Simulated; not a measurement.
**Run report: GaSb, geometry relaxation (part 2 of 2)**

The same run, continued: GaSb (slab, 8 atoms in the cell); DFT PBEsol, scalar-relativistic, plane waves, PAW, no spin polarisation; cutoff 420 eV, 9×9×1 k-mesh, Gaussian smearing of 0.1 eV. The structure derives from a Materials Project entry. The input holds or restrains some coordinates. It belongs to a series of runs on one base structure; here: clean slab, lower half held.

Geometry of the input (Å; fractional positions):
```
4.3051  0.0000  0.0000
-2.1526  3.7283  0.0000
0.0000  0.0000  28.5468
Sb 0.3333  0.6667  0.2978
Ga 0.6667  0.3333  0.3291
Sb 0.6667  0.3333  0.4221
Ga 0.3333  0.6667  0.4535
Sb 0.3333  0.6667  0.5465
Ga 0.6667  0.3333  0.5779
Sb 0.6667  0.3333  0.6709
Ga 0.3333  0.6667  0.7022
```

```
WARN: The output density's exchange-correlation potential varies sharply where the density is thin. Do not read a vacuum level from v_tot or v_xc, or from such a field of the output density. On a cell that repeats whose density bears no net charge and no dipole along the vacuum's axis use v_es (v_loc + v_h of the components); under efield.dipole_correction with no amplitude use v_es + v_field, which holds any external_charges[].barrier, or the levels of the report's work_function block, which leave it out; under a non-zero efield.amplitude the vacuum is tilted and has no level; on a cell that repeats and bears such a dipole with no correction it is tilted too, and efield.dipole_correction with no amplitude gives each side of its ramp a level where efield: is served; in a cell that repeats whose density bears a net charge (total_charge, or a fill off its count) it is curved and has none; of a slab under crystal.periodic whose density bears no net charge use v_es, which has a level on each side, short of where the two are joined; of another it falls or rises all the way out and has none; of a slab beside external_charges read slab_vacuum_level instead, which it has where they leave it neutral. The grid or the basis barely resolves most such structure, and the values can differ between equally converged runs; as a rule a tighter scf.convergence.dr2_threshold does not remove it. Where the density itself ripples (under the LDA too) a higher basis.ecutwfc lessens it. The files hold the spikes' plane waves up to the density's cutoff. Files: v_tot_of_output_density and the like, and their columns of v_z.tsv (output.write_potential); v_xc_of_output_density and the like, and their columns of v_comp_z.tsv (output.write_potential_components). Measured: with its Gaussian average of σ = 0.25 Å subtracted twice, the exchange-correlation potential is over 0.1 eV at 2 of the grid points where the equally averaged density (valence and model cores) is under 1e-3 e/Å³, and 0.123 eV at the most among them, at an averaged density of 3.5e-9 e/Å³. See output.write_potential in the manual, Limitations
SCF converged after 3 iterations
Free energy (F): -40604.182496 eV
Harris-Foulkes:  -40604.182496 eV  (|F-HF|=4.67e-8)
Internal energy: -40604.154904 eV  (E = F + TS)
E sigma→0 (E₀):  -40604.168700 eV
Entropy (-TS):   -0.027592 eV (-3.449 meV/atom)
Fermi energy:    1.438541 eV
Dipole field:    D = 0.055991 V/Å  (p = 0.141780 e·Å, saw-weighted, corrected)
Work function:   Φ+ = 3.7593 eV   Φ− = 5.3576 eV
Levels:          The Fermi level and band energies are counted from a zero that moves with the ramp; work functions are not
--- Per-component energies (eV) ---
  E_band       = -1728.090520
  E_kinetic    = 1292.336156
  E_local      = -103841.812468  (includes V_loc(G=0)·N_el)
  E_nonlocal   = 3157.736255
  E_hartree    = 50948.702144
  E_xc         = -822.173553
  E_vxc        = -616.218311  (∫ρ·V_xc dr)
  E_paw        = -25794.141976  (= ΣΔE_a)
  E_vpaw       = -3617.749602  (= ΣTr[D̂ρ^β])
  E_aug_tail   = -0.000471  (compensation charges beyond the density's cutoff)
  E_efield     = 0.003969  (sawtooth field / dipole correction)
  E_vefield    = 0.161232  (∫n·V_field dr)
  E_ewald      = 34450.415699
  E_core_change = 4.779339  (= ΣΔE_core)
  E_smearing   = -0.027592  (= −TS)
  E_closure    = -0.000000  (closes the sum)
  Σ components = -40604.182496   (vs F -40604.182496, Δ=0.00e0)
--- Forces (eV/Å), atoms counted from 1 ---
  atom   1  Sb    -0.00000000     0.00000000    -0.15294700
  atom   2  Ga    -0.00000000    -0.00000000    -0.07196369
  atom   3  Sb     0.00000000    -0.00000000     0.24222124
  atom   4  Ga    -0.00000000     0.00000000    -0.02032025
  atom   5  Sb    -0.00000000     0.00000000    -0.01286615
  atom   6  Ga     0.00000000    -0.00000000     0.01273955
  atom   7  Sb     0.00000000    -0.00000000    -0.02241990
  atom   8  Ga    -0.00000000     0.00000000     0.02556898
  max |Σ_I F_I| component: 1.28e-5 eV/Å
--- Band table (eV; the first three rows and the last of 12) ---
  k-point 0: bands = ["-27.6376", "-27.6239", "-27.6239", "-27.6059", "-27.6059", "-27.3803", "-27.3803", "-27.3737", "-27.3551", "-27.3551", "-27.0703", "-27.0703", "-27.0677", "-27.0468", "-27.0468", "-26.4980", "-26.4980", "-26.4473", "-26.4473", "-26.4389", "-13.8969", "-13.8590", "-13.8590", "-13.8103", "-13.8103", "-13.7490", "-13.7068", "-13.7068", "-13.6687", "-13.6687", "-13.4116", "-13.3730", "-13.3730", "-13.3354", "-13.3354", "-12.9509", "-12.9019", "-12.9019", "-12.8628", "-12.8628", "-10.0577", "-9.5528", "-9.0171", "-8.2245", "-4.3673", "-3.0389", "-1.4065", "0.2472", "0.2472", "0.4776", "0.7028", "0.7028", "1.1688", "1.1688", "1.5368", "1.8776", "1.8776", "2.0395", "2.3519", "2.7892", "3.1885", "4.2214", "4.2214", "4.7963", "4.7963", "4.9990", "5.3508", "5.3508"]
  k-point 1: bands = ["-27.6373", "-27.6241", "-27.6236", "-27.6060", "-27.6056", "-27.3804", "-27.3798", "-27.3733", "-27.3552", "-27.3550", "-27.0705", "-27.0699", "-27.0673", "-27.0470", "-27.0467", "-26.4981", "-26.4975", "-26.4475", "-26.4473", "-26.4386", "-13.8959", "-13.8612", "-13.8588", "-13.8111", "-13.8085", "-13.7476", "-13.7094", "-13.7060", "-13.6693", "-13.6677", "-13.4105", "-13.3754", "-13.3719", "-13.3360", "-13.3348", "-12.9494", "-12.9046", "-12.9011", "-12.8635", "-12.8619", "-9.9445", "-9.4421", "-8.9088", "-8.1140", "-4.3547", "-3.0833", "-1.6282", "-0.7758", "-0.4022", "-0.1321", "0.0118", "0.4761", "0.6458", "0.9499", "1.3832", "1.6541", "2.1526", "2.4655", "2.9958", "3.5075", "3.8112", "4.1898", "4.5708", "4.6709", "5.1176", "5.1864", "5.2694", "5.5453"]
  k-point 2: bands = ["-27.6365", "-27.6245", "-27.6230", "-27.6062", "-27.6048", "-27.3807", "-27.3786", "-27.3724", "-27.3556", "-27.3548", "-27.0709", "-27.0687", "-27.0664", "-27.0473", "-27.0464", "-26.4982", "-26.4960", "-26.4479", "-26.4473", "-26.4377", "-13.8944", "-13.8656", "-13.8584", "-13.8131", "-13.8039", "-13.7449", "-13.7151", "-13.7043", "-13.6710", "-13.6649", "-13.4086", "-13.3808", "-13.3695", "-13.3376", "-13.3328", "-12.9459", "-12.9110", "-12.8995", "-12.8651", "-12.8592", "-9.6159", "-9.1229", "-8.5995", "-7.7963", "-4.4487", "-3.4639", "-2.5704", "-1.8215", "-1.6875", "-0.9840", "-0.4575", "-0.0210", "0.0175", "0.5000", "1.1981", "1.4169", "1.7048", "2.6866", "3.0770", "3.5363", "3.9722", "4.7880", "4.9972", "5.2579", "5.5858", "5.6940", "6.0347", "6.1241"]
  k-point 11: bands = ["-27.6345", "-27.6244", "-27.6230", "-27.6046", "-27.6046", "-27.3791", "-27.3779", "-27.3706", "-27.3553", "-27.3553", "-27.0693", "-27.0681", "-27.0646", "-27.0469", "-27.0469", "-26.4961", "-26.4951", "-26.4483", "-26.4480", "-26.4358", "-13.8960", "-13.8667", "-13.8610", "-13.8161", "-13.7947", "-13.7425", "-13.7218", "-13.7046", "-13.6717", "-13.6599", "-13.4079", "-13.3868", "-13.3683", "-13.3379", "-13.3299", "-12.9337", "-12.9270", "-12.8999", "-12.8656", "-12.8547", "-8.1460", "-7.9283", "-7.5900", "-6.6558", "-5.4141", "-5.1891", "-4.8020", "-4.3264", "-2.7387", "-2.2331", "-1.7210", "-1.1053", "-1.0171", "-0.9167", "-0.2775", "1.1643", "1.6379", "3.4548", "3.6890", "4.3283", "4.8715", "4.9673", "6.1575", "6.2541", "6.5020", "6.9039", "7.2670", "7.3154"]
--- Relaxed structure (4 steps of the walk, 4 accepted, 0 SCFs on fresh bases) ---
  F+E_penalty+E_count = -40604.18249637 eV   max|allowed force component| = 2.557e-2 eV/Å
  atoms:
    - { symbol: Sb, position: [0.3333333333333332, 0.6666666666666665, 0.297756912] }
    - { symbol: Ga, position: [0.6666666666666666, 0.3333333333333333, 0.3291258156] }
    - { symbol: Sb, position: [0.6666666666666666, 0.3333333333333333, 0.4221293361] }
    - { symbol: Ga, position: [0.3333333333333332, 0.6666666666666665, 0.4534982398] }
    - { symbol: Sb, position: [0.3333333333333332, 0.6666666666666665, 0.547175917619265] }
    - { symbol: Ga, position: [0.6666666666666666, 0.3333333333333333, 0.5775287595150023] }
    - { symbol: Sb, position: [0.6666666666666666, 0.3333333333333333, 0.6732344415907751] }
    - { symbol: Ga, position: [0.3333333333333332, 0.6666666666666665, 0.7013583278339395] }
```

Trajectory as extended XYZ (Å, eV, eV/Å), 4 frames, from step=1 to step=4
```
8
Lattice="4.3051 0.0000 0.0000 -2.1526 3.7283 0.0000 0.0000 0.0000 28.5468" Properties=species:S:1:pos:R:3:forces:R:3 step=1 energy=-40604.16222
Sb    0.0000    2.4856    8.5000    0.0000   0.0000  -0.1292
Ga    2.1526    1.2428    9.3955    0.0000   0.0000  -0.0785
Sb    2.1526    1.2428   12.0504    0.0000   0.0000   0.2055
Ga    0.0000    2.4856   12.9459    0.0000   0.0000  -0.0573
Sb    0.0000    2.4856   15.6009    0.0000   0.0000   0.1002
Ga    2.1526    1.2428   16.4963    0.0000   0.0000  -0.3019
Sb    2.1526    1.2428   19.1513    0.0000   0.0000   0.5041
Ga    0.0000    2.4856   20.0468    0.0000   0.0000  -0.2423
8
Lattice="4.3051 0.0000 0.0000 -2.1526 3.7283 0.0000 0.0000 0.0000 28.5468" Properties=species:S:1:pos:R:3:forces:R:3 step=2 energy=-40604.17923
Sb    0.0000    2.4856    8.5000    0.0000   0.0000  -0.1564
Ga    2.1526    1.2428    9.3955    0.0000   0.0000  -0.0712
Sb    2.1526    1.2428   12.0504    0.0000   0.0000   0.2493
Ga    0.0000    2.4856   12.9459    0.0000   0.0000  -0.0253
Sb    0.0000    2.4856   15.6205    0.0000   0.0000   0.0256
Ga    2.1526    1.2428   16.4914    0.0000   0.0000   0.0188
Sb    2.1526    1.2428   19.2393    0.0000   0.0000  -0.1554
Ga    0.0000    2.4856   20.0018    0.0000   0.0000   0.1148
8
Lattice="4.3051 0.0000 0.0000 -2.1526 3.7283 0.0000 0.0000 0.0000 28.5468" Properties=species:S:1:pos:R:3:forces:R:3 step=3 energy=-40604.18250
Sb    0.0000    2.4856    8.5000    0.0000   0.0000  -0.1530
Ga    2.1526    1.2428    9.3955    0.0000   0.0000  -0.0719
Sb    2.1526    1.2428   12.0504    0.0000   0.0000   0.2422
Ga    0.0000    2.4856   12.9459    0.0000   0.0000  -0.0203
Sb    0.0000    2.4856   15.6201    0.0000   0.0000  -0.0128
Ga    2.1526    1.2428   16.4866    0.0000   0.0000   0.0126
Sb    2.1526    1.2428   19.2187    0.0000   0.0000  -0.0223
Ga    0.0000    2.4856   20.0215    0.0000   0.0000   0.0256
8
Lattice="4.3051 0.0000 0.0000 -2.1526 3.7283 0.0000 0.0000 0.0000 28.5468" Properties=species:S:1:pos:R:3:forces:R:3 step=4 energy=-40604.18250
Sb    0.0000    2.4856    8.5000    0.0000   0.0000  -0.1529
Ga    2.1526    1.2428    9.3955    0.0000   0.0000  -0.0720
Sb    2.1526    1.2428   12.0504    0.0000   0.0000   0.2422
Ga    0.0000    2.4856   12.9459    0.0000   0.0000  -0.0203
Sb    0.0000    2.4856   15.6201    0.0000   0.0000  -0.0129
Ga    2.1526    1.2428   16.4866    0.0000   0.0000   0.0127
Sb    2.1526    1.2428   19.2187    0.0000   0.0000  -0.0224
Ga    0.0000    2.4856   20.0215    0.0000   0.0000   0.0256
```

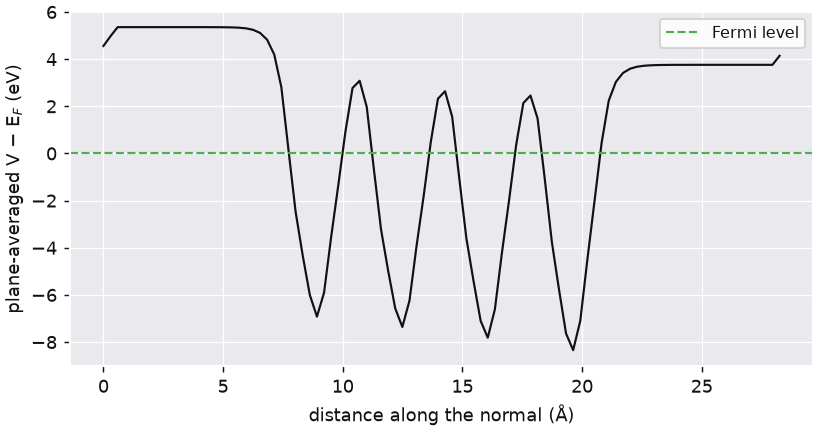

Figure 1. Plane average of the electrostatic potential energy of an electron across the cell, from the Fermi level. The vacuum level lies 3.76 eV above the Fermi level on the upper side and 5.36 eV on the lower.

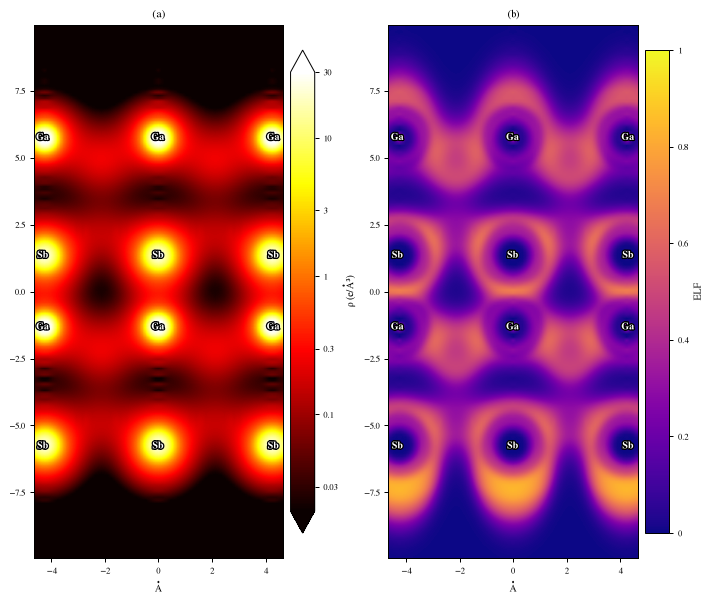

Figure 2. (a) valence pseudo-density; (b) ELF on the (11̄0) plane of the calculation cell, a cut from vacuum to vacuum. Atoms in the plane: Sb and Ga. Ga–Sb (2.67 Å): ρ is about 0.39 e/Å³ halfway; the ELF peaks at about 0.70 between the atoms. The density dies away to nearly zero in the vacuum. The fields are those of the smooth PAW valence density.

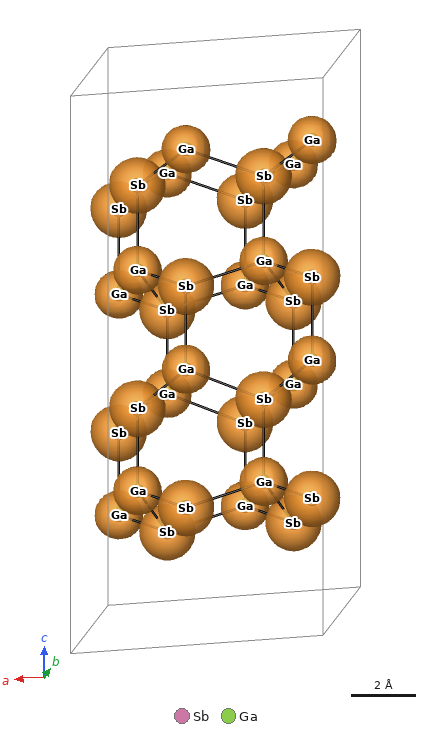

Figure 3. Isosurface of the valence charge density (pseudo) at 0.8 e/Å³ (orange), seen at an oblique angle. Sticks mark near contacts. At this value the density breaks into separate islands; it holds about 70 % of the electrons treated as valence (semicore included). It is pinched off along the Ga–Sb (2.61 Å), Ga–Sb (2.65 Å) and Ga–Sb (2.73 Å) contacts. On the grid the lowest density along these lines, outside the cores, is 0.42 e/Å³ (Ga–Sb, 2.61 Å), 0.34 e/Å³ (Ga–Sb, 2.65 Å) and 0.33 e/Å³ (Ga–Sb, 2.73 Å).

A run of the PBEsol relaxation behind this (8 atoms in its input) took 2.5 min on 2 threads of Intel Xeon at 2.5 GHz (Skylake/Cascade Lake), with a peak memory of 0.93 GiB. Launch command: `dft run input.yaml --threads 2 --pin off --max-ram 5120MiB --backend cpu --events-out ev --progress --plain --runs-dir out`. The host was shared, and the program was a development build.
